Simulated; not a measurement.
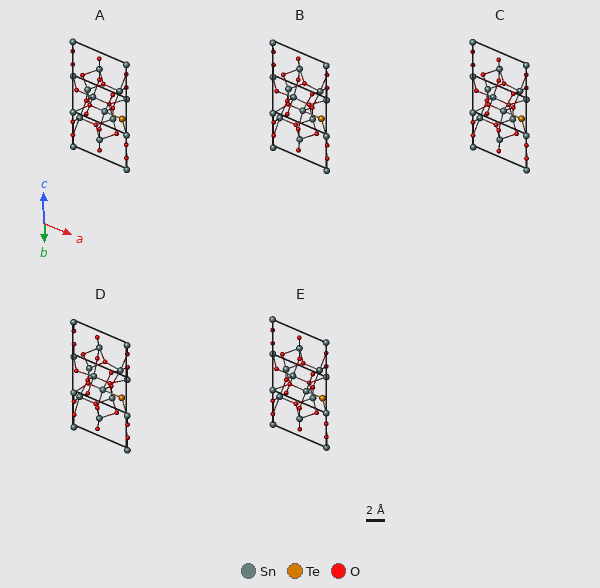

5 geometries from one relaxation of a defect cell of composition Sn8TeO15, in shuffled order. Style: ball-and-stick. Shown: the cell of the calculation, from a free direction.

All numbers below come from DFT PBE, scalar-relativistic, plane waves, PAW. Set-up: plane-wave cutoff 420 eV; k-point mesh 3 × 3 × 3; occupations gaussian; smearing width 0.02 eV; no spin polarisation; atoms relaxed in a fixed cell; force threshold 0.03 eV/Å; at most 40 steps.

> Put them in the order of the run, from the start to the converged end.

E, A, C, B, D. They are steps 0, 1, 2, 3, 7, at +9.517 eV per cell of the calculation, +2.583 eV per cell of the calculation, +1.339 eV per cell of the calculation, +0.207 eV per cell of the calculation relative to the last. Over 7 geometry steps the energy falls by 9.517 eV per cell of the calculation. Largest force component: 15 eV/Å at the start, 0.0098 eV/Å at the end. A Sn atom moves most: 0.42 Å along −a. Largest moves by element: Sn 0.42 Å, O 0.28 Å, Te 0.10 Å. The cell doesn't change. Some distances before and after: Sn–Te 2.089 → 2.543 Å, Sn–Te 2.093 → 2.409 Å, O–Sn 2.093 → 1.863 Å, O–Sn 2.089 → 1.973 Å. Among the angles between lasting bonds that change: Sn–O–Sn 101.6° → 131.1°, O–Sn–O 180.0° → 156.2°, O–Sn–O 101.6° → 119.4°. Cost: 65 s on 8 threads of Arm Neoverse V2, on a shared host, peak memory 1.7 GiB.

Limits of the set-up: the periodic images lie only 6.8 Å apart, so the values are limited by the cell's size.
